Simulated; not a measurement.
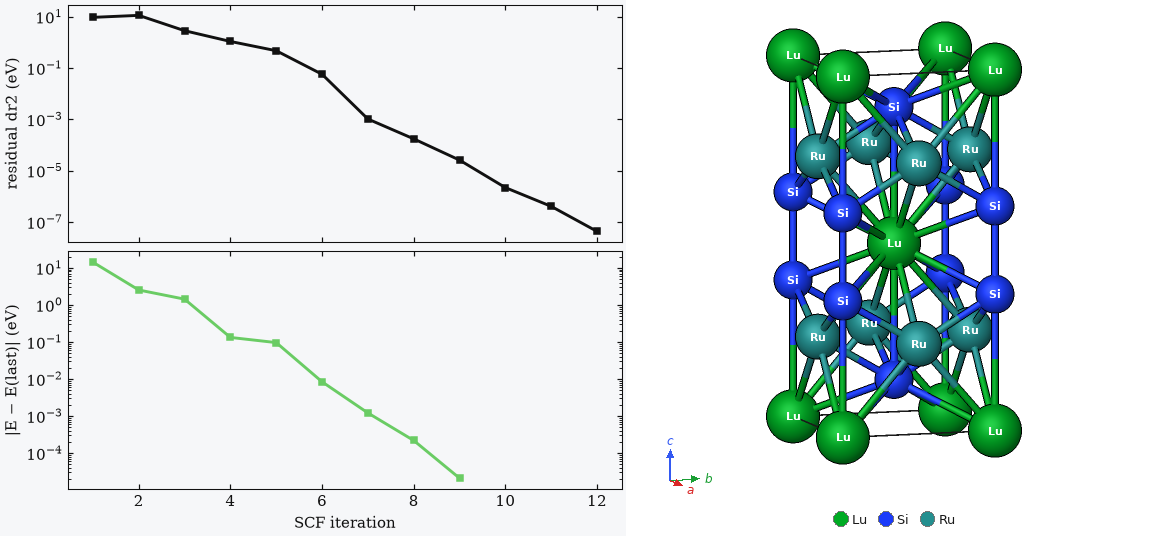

Beside the plot: the structure in its conventional cell.

The plot shows the SCF iterations of a calculation: density residual dr2, distance of the Harris–Foulkes energy from its last value. Energy differences below 3 × 10⁻⁶ eV aren't drawn.

LuSi$_{2}$Ru$_{2}$ (5 atoms in the cell), run with an electronic-structure code.

```
crystal:
  lattice:
    - [0.0, 4.177531, 0.0]
    - [4.177531, 0.0, 0.0]
    - [2.088765, 2.088765, -4.756074]
  atoms:
    - { symbol: Lu, position: [0.0, 0.0, 0.0] }
    - { symbol: Si, position: [0.378, 0.378, 0.244] }
    - { symbol: Si, position: [0.622, 0.622, 0.756] }
    - { symbol: Ru, position: [0.75, 0.25, 0.5] }
    - { symbol: Ru, position: [0.25, 0.75, 0.5] }
  symmetry: { tolerance: 0.0003 }
kpoints:
  mp_grid: { grid: [5, 5, 5], shift: [0, 0, 0] }
magnetization:
  spin_polarized: false
scf:
  occupations: { method: cold, width: 0.0643 }
  max_iter: 75
hamiltonian:
  pseudopotentials: { kind: paw }
  xc: r2scan
  hubbard: { sites: [{ species: Ru, l: d, u_eff: 40.0 }] }
basis:
  ecutwfc: 500
output:
  forces: true
  stress: true
  eigenvalues: true
```

Run as:
```bash
dft run input.yaml --threads 1 --pin off --max-ram 2560MiB --backend cpu --events-out ev --progress --plain --runs-dir out
```

### Did the calculation converge?

The run converged; it took 12 iterations. The residual falls almost steadily, with no more than small rises or pauses.

### Is anything amiss with this input?

The input holds a fault (an enormous or negative U). The SCF closed all the same, which doesn't make the results meaningful for the real system.

Cost: the run behind this (5 atoms in its input) needed 18 s of wall time on one thread of Arm Neoverse V1. The host was shared, so the time is rough. The program was a development build.
